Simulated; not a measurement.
**TiAl: geometry relaxation (part 2 of 2)**

Continued. System: TiAl (interface cell, 10 atoms in the cell). Method: DFT PBE, scalar-relativistic, plane waves, PAW, no spin polarisation; cutoff 420 eV, 12×12×2 k-mesh, Gaussian smearing of 0.1 eV. The structure derives from an entry of the Crystallography Open Database. It belongs to a series of runs on one base structure; here: coherent stack.

Geometry of the input (Å; fractional positions):
```
2.8572  0.0000  0.0000
0.0000  2.8572  0.0000
14.2892  14.2892  20.6634
Al 0.3790  0.3790  0.0242
Al 0.3900  0.3900  0.1220
Al 0.4010  0.4010  0.2197
Al 0.4120  0.4120  0.3175
Al 0.4231  0.4231  0.4153
Ti 0.4231  0.4231  0.5153
Ti 0.4120  0.4120  0.6175
Ti 0.4010  0.4010  0.7197
Ti 0.3900  0.3900  0.8220
Ti 0.3790  0.3790  0.9242
```

## Output, continued
```
--- Per-component energies (eV) ---
  E_band       = -840.020410
  E_kinetic    = 1477.961966
  E_local      = -22552.039364  (includes V_loc(G=0)·N_el)
  E_nonlocal   = 92.696697
  E_hartree    = 10885.180225
  E_xc         = -686.671146
  E_vxc        = -755.385939  (∫ρ·V_xc dr)
  E_paw        = -7575.303722  (= ΣΔE_a)
  E_vpaw       = -873.615000  (= ΣTr[D̂ρ^β])
  E_aug_tail   = 0.000559  (compensation charges beyond the density's cutoff)
  E_ewald      = 3171.797210
  E_smearing   = -0.061779  (= −TS)
  E_closure    = 0.000000  (closes the sum)
  Σ components = -15186.439353   (vs F -15186.439353, Δ=0.00e0)
--- Forces (eV/Å), atoms counted from 1 ---
  atom   1  Al    -0.00047382    -0.00047382    -0.00378274
  atom   2  Al     0.00004990     0.00004990    -0.00021608
  atom   3  Al     0.00000000    -0.00000000    -0.00000000
  atom   4  Al    -0.00004990    -0.00004990     0.00021608
  atom   5  Al     0.00047382     0.00047382     0.00378274
  atom   6  Ti     0.00006687     0.00006687    -0.00570672
  atom   7  Ti     0.00002808     0.00002808     0.00299630
  atom   8  Ti     0.00000000    -0.00000000     0.00000000
  atom   9  Ti    -0.00002808    -0.00002808    -0.00299630
  atom  10  Ti    -0.00006687    -0.00006687     0.00570672
  max |Σ_I F_I| component: 8.67e-19 eV/Å
--- Stress (GPa, compression-positive) ---
        0.685046      -0.044730       0.002523
       -0.044730       0.685046       0.002523
        0.002523       0.002523      -0.019680
  P = ⅓ Tr σ = 0.4501 GPa (4.501 kbar)
--- Band table (eV; the first three rows and the last of 86) ---
  k-point 0: bands = ["-45.8981", "-45.8958", "-45.8057", "-45.7608", "-45.6986", "-22.3509", "-22.2976", "-22.1328", "-21.9456", "-21.9452", "-21.9370", "-21.9365", "-21.9357", "-21.8556", "-21.8552", "-21.7958", "-21.7953", "-21.7646", "-21.7205", "-21.7201", "-0.0725", "0.7215", "2.0095", "3.6186", "4.8366", "5.7518", "6.0333", "7.4727", "7.8968", "8.4983", "9.2210", "9.5377", "9.5515", "10.0737", "10.7041", "11.2632", "11.8613", "11.9069", "11.9071", "12.2186", "12.2290", "12.2292", "12.3945", "12.5403", "12.8091", "12.8093", "12.9382", "13.5673"]
  k-point 1: bands = ["-45.8981", "-45.8958", "-45.8057", "-45.7608", "-45.6986", "-22.3509", "-22.2976", "-22.1328", "-21.9456", "-21.9452", "-21.9370", "-21.9365", "-21.9357", "-21.8556", "-21.8552", "-21.7958", "-21.7953", "-21.7646", "-21.7205", "-21.7201", "-0.0725", "0.7214", "2.0105", "3.6047", "5.1368", "5.1549", "6.8034", "6.8116", "8.0565", "8.5672", "9.2210", "9.5377", "9.5449", "10.0737", "10.7041", "11.2632", "11.8657", "11.9069", "11.9071", "11.9878", "12.2289", "12.2292", "12.4136", "12.8013", "12.8090", "12.8093", "12.8985", "13.5673"]
  k-point 2: bands = ["-45.8937", "-45.8916", "-45.8013", "-45.7582", "-45.6973", "-22.3405", "-22.2940", "-22.1423", "-21.9894", "-21.9583", "-21.9416", "-21.9407", "-21.9328", "-21.8652", "-21.8522", "-21.8333", "-21.7945", "-21.7544", "-21.7444", "-21.7207", "0.0530", "0.8459", "2.1340", "3.7321", "5.1988", "5.3841", "6.7789", "7.0741", "8.1662", "8.6749", "9.2951", "9.5991", "9.6108", "10.1193", "10.7288", "11.2944", "11.6767", "11.7539", "11.8434", "11.9483", "12.1250", "12.2183", "12.2376", "12.6396", "12.7521", "12.9540", "13.0376", "13.3766"]
  k-point 85: bands = ["-45.7826", "-45.7826", "-45.6743", "-45.6741", "-45.6460", "-22.3644", "-22.3640", "-22.3353", "-22.3349", "-22.2301", "-22.2297", "-22.1291", "-22.1287", "-22.0996", "-22.0995", "-22.0238", "-22.0234", "-21.9399", "-21.9361", "-21.9264", "7.9887", "8.0483", "8.0483", "8.0893", "8.3656", "8.5448", "8.5449", "8.7747", "8.8115", "9.0534", "9.0536", "9.4790", "9.5183", "9.6054", "9.6055", "9.7369", "9.7371", "10.2462", "10.3481", "10.9569", "10.9571", "11.0278", "11.0279", "11.0939", "12.2849", "12.5546", "12.7819", "12.7820"]
--- Relaxed structure (3 steps of the walk, 3 accepted, 1 SCFs on fresh bases) ---
  F+E_penalty+E_count = -15186.43935342 eV   max|allowed force component| = 5.707e-3 eV/Å   (the final SCF, on the basis selected at the relaxed cell)
  cell:  # Å, volume = 167.5881 Å³
    - [2.857151383794579, -2.0542105567671816e-10, -3.4261315050591744e-5]
    - [-2.0542105567671816e-10, 2.857151383794579, -3.4261315050595864e-5]
    - [14.28896941410106, 14.28896941410106, 20.529079369226046]
  atoms:
    - { symbol: Al, position: [0.3842989578013987, 0.3842989578013987, 0.023054833992048274] }
    - { symbol: Al, position: [0.39359142283748016, 0.3935914228374803, 0.1211987841590682] }
    - { symbol: Al, position: [0.40102409017999974, 0.40102409017999974, 0.21974195632] }
    - { symbol: Al, position: [0.40845675752251975, 0.40845675752251975, 0.31828512848093166] }
    - { symbol: Al, position: [0.41774922255860103, 0.41774922255860103, 0.4164290786479516] }
    - { symbol: Ti, position: [0.42214331018035356, 0.42214331018035356, 0.5155140247924349] }
    - { symbol: Ti, position: [0.41275165560442373, 0.41275165560442373, 0.6174065166711298] }
    - { symbol: Ti, position: [0.40102409017999996, 0.40102409017999996, 0.7197419563199999] }
    - { symbol: Ti, position: [0.38929652475557486, 0.38929652475557486, 0.8220773959688698] }
    - { symbol: Ti, position: [0.37990487017964547, 0.37990487017964636, 0.923969887847565] }
--- Löwdin populations: 10 sites ---
  site symbol       q [e]
     0     Al      3.2426
     1     Al      2.9354
     2     Al      2.9609
     3     Al      2.9354
     4     Al      3.2426
     5     Ti     11.7020
     6     Ti     11.8121
     7     Ti     11.8643
     8     Ti     11.8121
     9     Ti     11.7020
  spilling = 0.010543 (of n_electrons = 75.000000)
```

## File populations.tsv
```
# site	symbol	l	j	q
# orbitals = lowdin
# n_electrons = 75.000000
# spilling = 0.010543
0	Al	0_3S	-	0.939738
0	Al	1_3P	-	2.302821
1	Al	0_3S	-	0.911136
1	Al	1_3P	-	2.024293
2	Al	0_3S	-	0.951383
2	Al	1_3P	-	2.009539
3	Al	0_3S	-	0.911136
3	Al	1_3P	-	2.024293
4	Al	0_3S	-	0.939738
4	Al	1_3P	-	2.302821
5	Ti	0_3S	-	1.899915
5	Ti	0_4S	-	0.772593
5	Ti	1_3P	-	5.985807
5	Ti	2_3D	-	3.043667
6	Ti	0_3S	-	1.921374
6	Ti	0_4S	-	0.898594
6	Ti	1_3P	-	5.987636
6	Ti	2_3D	-	3.004451
7	Ti	0_3S	-	1.923587
7	Ti	0_4S	-	0.921946
7	Ti	1_3P	-	5.987388
7	Ti	2_3D	-	3.031410
8	Ti	0_3S	-	1.921374
8	Ti	0_4S	-	0.898594
8	Ti	1_3P	-	5.987636
8	Ti	2_3D	-	3.004451
9	Ti	0_3S	-	1.899915
9	Ti	0_4S	-	0.772593
9	Ti	1_3P	-	5.985807
9	Ti	2_3D	-	3.043667
```

## Trajectory as extended XYZ (Å, eV, eV/Å), 4 frames, from step=1 to step=4
```
10
Lattice="2.8572 0.0000 0.0000 0.0000 2.8572 0.0000 14.2892 14.2892 20.6634" Properties=species:S:1:pos:R:3:forces:R:3 step=1 energy=-15186.43269 pressure_GPa=-0.27
Al    1.4286    1.4286    0.5000   -0.0016  -0.0016  -0.0920
Al    2.8572    2.8572    2.5203   -0.0006  -0.0006  -0.0299
Al    4.2857    4.2857    4.5406    0.0000   0.0000   0.0000
Al    5.7143    5.7143    6.5609    0.0006   0.0006   0.0299
Al    7.1429    7.1429    8.5812    0.0016   0.0016   0.0920
Ti    8.5718    8.5718   10.6476   -0.0011  -0.0011  -0.0397
Ti   10.0011   10.0011   12.7600    0.0004   0.0004  -0.0417
Ti   11.4303   11.4303   14.8723    0.0000   0.0000   0.0000
Ti   12.8596   12.8596   16.9847   -0.0004  -0.0004   0.0417
Ti   14.2889   14.2889   19.0971    0.0011   0.0011   0.0397
10
Lattice="2.8572 0.0000 -0.0002 0.0000 2.8572 -0.0002 14.2879 14.2879 20.4059" Properties=species:S:1:pos:R:3:forces:R:3 step=2 energy=-15186.43395 pressure_GPa=1.15
Al    1.4272    1.4272    0.4481    0.0011   0.0011   0.0900
Al    2.8561    2.8561    2.4594   -0.0001  -0.0001   0.0217
Al    4.2854    4.2854    4.4839    0.0000   0.0000   0.0000
Al    5.7148    5.7148    6.5084    0.0001   0.0001  -0.0217
Al    7.1437    7.1437    8.5197   -0.0011  -0.0011  -0.0900
Ti    8.5714    8.5714   10.5243    0.0019   0.0019   0.0167
Ti   10.0006   10.0006   12.5914    0.0000   0.0000   0.0766
Ti   11.4294   11.4294   14.6869    0.0000   0.0000   0.0000
Ti   12.8582   12.8582   16.7824    0.0000   0.0000  -0.0766
Ti   14.2874   14.2874   18.8494   -0.0019  -0.0019  -0.0167
10
Lattice="2.8572 0.0000 -0.0000 0.0000 2.8572 -0.0000 14.2890 14.2890 20.5291" Properties=species:S:1:pos:R:3:forces:R:3 step=3 energy=-15186.43963 pressure_GPa=0.45
Al    1.4274    1.4274    0.4733   -0.0005  -0.0005  -0.0037
Al    2.8564    2.8564    2.4881    0.0001   0.0001  -0.0002
Al    4.2857    4.2857    4.5111    0.0000   0.0000   0.0000
Al    5.7150    5.7150    6.5341   -0.0001  -0.0001   0.0002
Al    7.1439    7.1439    8.5489    0.0005   0.0005   0.0037
Ti    8.5723    8.5723   10.5830    0.0001   0.0001  -0.0057
Ti   10.0014   10.0014   12.6748    0.0000   0.0000   0.0031
Ti   11.4302   11.4302   14.7756    0.0000   0.0000   0.0000
Ti   12.8589   12.8589   16.8765    0.0000   0.0000  -0.0031
Ti   14.2880   14.2880   18.9682   -0.0001  -0.0001   0.0057
10
Lattice="2.8572 0.0000 -0.0000 0.0000 2.8572 -0.0000 14.2890 14.2890 20.5291" Properties=species:S:1:pos:R:3:forces:R:3 step=4 energy=-15186.43935 pressure_GPa=0.45
Al    1.4274    1.4274    0.4733   -0.0005  -0.0005  -0.0038
Al    2.8564    2.8564    2.4881    0.0001   0.0001  -0.0002
Al    4.2857    4.2857    4.5111    0.0000   0.0000   0.0000
Al    5.7150    5.7150    6.5341   -0.0001  -0.0001   0.0002
Al    7.1439    7.1439    8.5489    0.0005   0.0005   0.0038
Ti    8.5723    8.5723   10.5830    0.0001   0.0001  -0.0057
Ti   10.0014   10.0014   12.6748    0.0000   0.0000   0.0030
Ti   11.4302   11.4302   14.7756    0.0000   0.0000   0.0000
Ti   12.8589   12.8589   16.8765    0.0000   0.0000  -0.0030
Ti   14.2880   14.2880   18.9682   -0.0001  -0.0001   0.0057
```

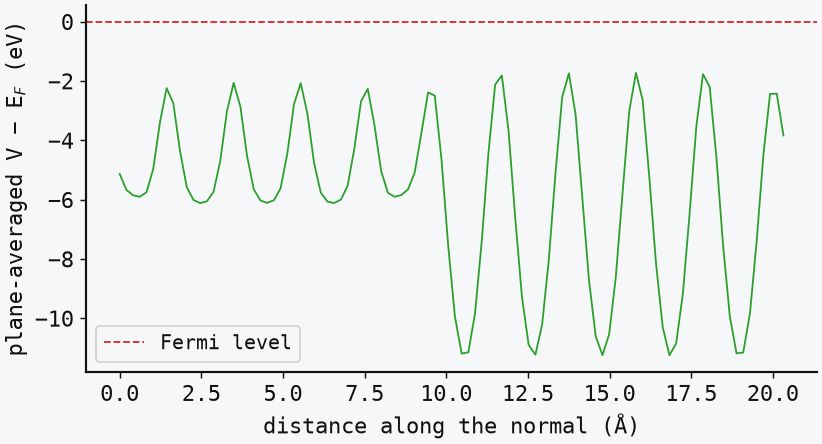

Fig. 1: Plane average of the electrostatic potential energy of an electron across the cell, from the Fermi level.

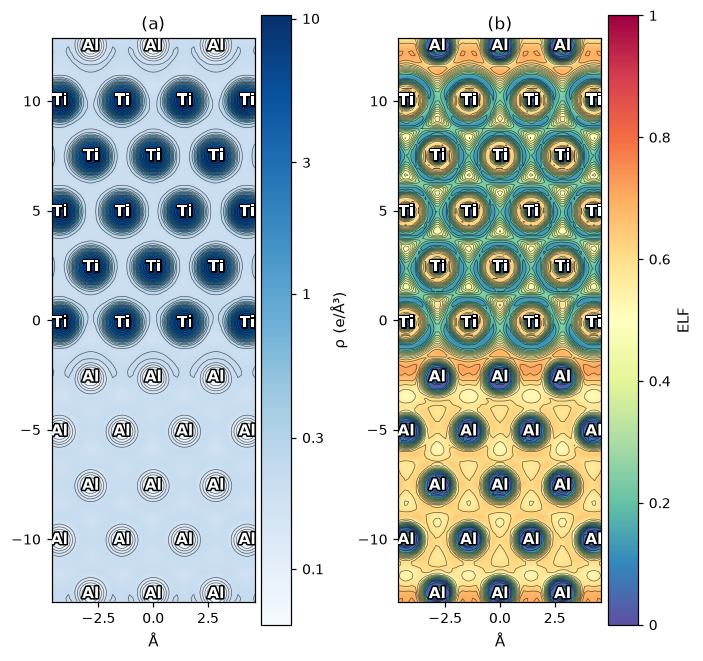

Fig. 2: (a) valence pseudo-density; (b) ELF on the (010) plane of the calculation cell. The section cuts through Al and Ti sites. Al–Al (2.85 Å): the density is about 0.2 e/Å³ at the midpoint; the ELF peaks at about 0.65 between the atoms. Ti–Ti (2.86 Å): ρ is about 0.21 e/Å³ halfway; the ELF is about 0.25 at the midpoint; no localised pair between them. Ti–Al (2.87 Å): ρ is about 0.2 e/Å³ halfway; the ELF is about 0.40 at the midpoint, as expected for metallic bonding. Ti–Ti (2.91 Å): the density is about 0.2 e/Å³ at the midpoint; the ELF is about 0.25 at the midpoint; no shared electron pair. Away from the nuclei the density in this plane falls to 0.18 e/Å³ at its lowest. The strong features right at Ti lie inside the PAW spheres (semicore, d or f shells) and say nothing about bonding. The plotted fields are those of the smooth pseudo-waves, so they aren't physical inside the PAW spheres.

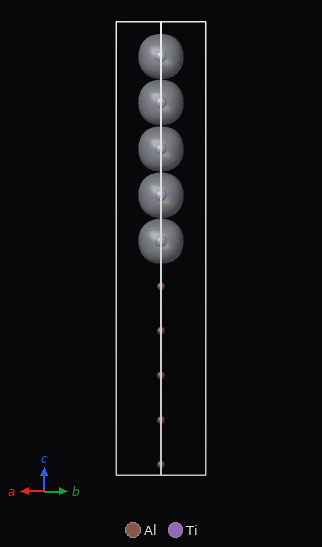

Fig. 3: Isosurface of the valence charge density (pseudo) at 0.3 e/Å³ (grey), seen along [110]. Sticks mark near contacts. The outline is the calculation cell. At this value the density breaks into separate islands; it holds about 65 % of the electrons treated as valence (semicore included). It is pinched off along the Al–Al (2.85 Å), Ti–Ti (2.86 Å), Ti–Al (2.87 Å) and Ti–Ti (2.91 Å) contacts. On the grid the lowest density along these lines, outside the cores, is 0.2 e/Å³ (Al–Al, 2.85 Å), 0.21 e/Å³ (Ti–Ti, 2.86 Å), 0.19 e/Å³ (Ti–Al, 2.87 Å) and 0.2 e/Å³ (Ti–Ti, 2.91 Å).

The PBE cell relaxation behind this (10 atoms in its input) took 2.7 min of wall time on one thread of virtual AMD Turin (Zen 5), with a peak memory of 0.82 GiB. The command was `dft run input.yaml --threads 1 --pin off --max-ram 2560MiB --backend cpu --events-out ev --progress --plain --runs-dir out`. The host was shared with other jobs. The program was a development build.
